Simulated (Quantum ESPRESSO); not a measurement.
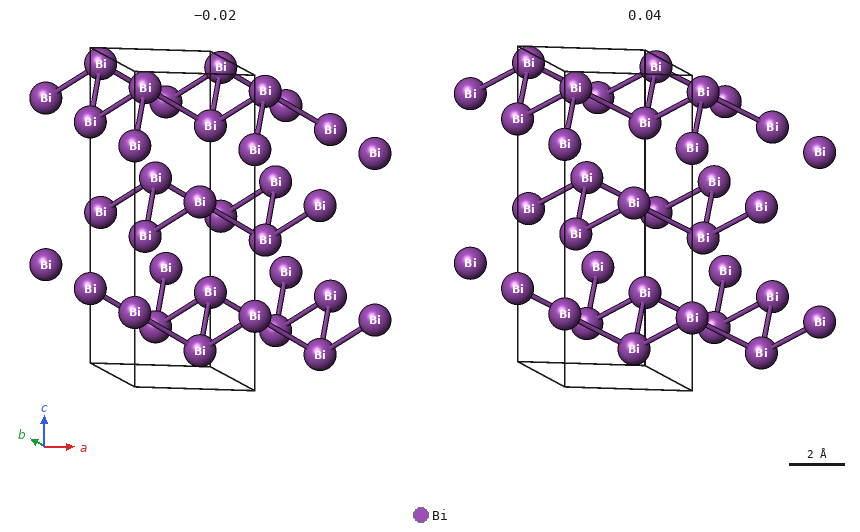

A crystal of Bi (set up in R-3m), held at several strains, with the atoms relaxed (per unit of the tabulated number the cell is strained by 1.0 along a, 1.0 along [1 2 0]). The picture shows the first and the last member. A ball-and-stick model of the conventional cell (3 times the calculation's cell), repeated 2 × 2 × 1 with one cell outlined, seen slightly off an axis. Lengths and directions refer to the drawn axes.

Computed with Quantum ESPRESSO 7.5: PBEsol, PseudoDojo 0.4.1 SR PBEsol standard. Settings: plane-wave cutoff 898 eV; k-point mesh 5 × 5 × 5; occupations fermi-dirac; smearing width 0.05 eV; no spin polarisation.

```json
{"strain": "−0.02", "energy (meV/atom)": "6.82"}
{"strain": "−0.01", "energy (meV/atom)": "1.06"}
{"strain": "0", "energy (meV/atom)": "0.00"}
{"strain": "0.01", "energy (meV/atom)": "3.38"}
{"strain": "0.02", "energy (meV/atom)": "?"}
{"strain": "0.04", "energy (meV/atom)": "37.57"}
```

### Estimate the missing row from the others, and compare with the calculation.

A parabola through three neighbouring rows (0, 0.01, 0.04) gives, with Lagrange weights, (−0.5000)(0.00) + (1.3333)(3.38) + (0.1667)(37.57) = 10.77 meV/atom. The calculation gives 10.94 meV/atom. The estimate is 0.17 meV/atom too low. From the first member to the last: Bi–Bi 3.043 → 3.121 Å.

The whole series:

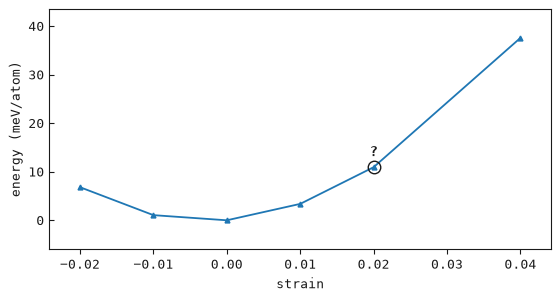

Whether another phase lies lower wasn't checked.

Time and hardware: 6 timed runs behind this (PBEsol relaxation; inputs of 2 atoms) needed 43 to 80 s of wall time each (median 64 s), on 2 MPI ranks of Arm Neoverse V1. Launch command: `OMP_NUM_THREADS=1 mpirun -n 2 pw.x -nk 2 -in pw.in > pw.out`. The hosts were shared, so the times are rough.
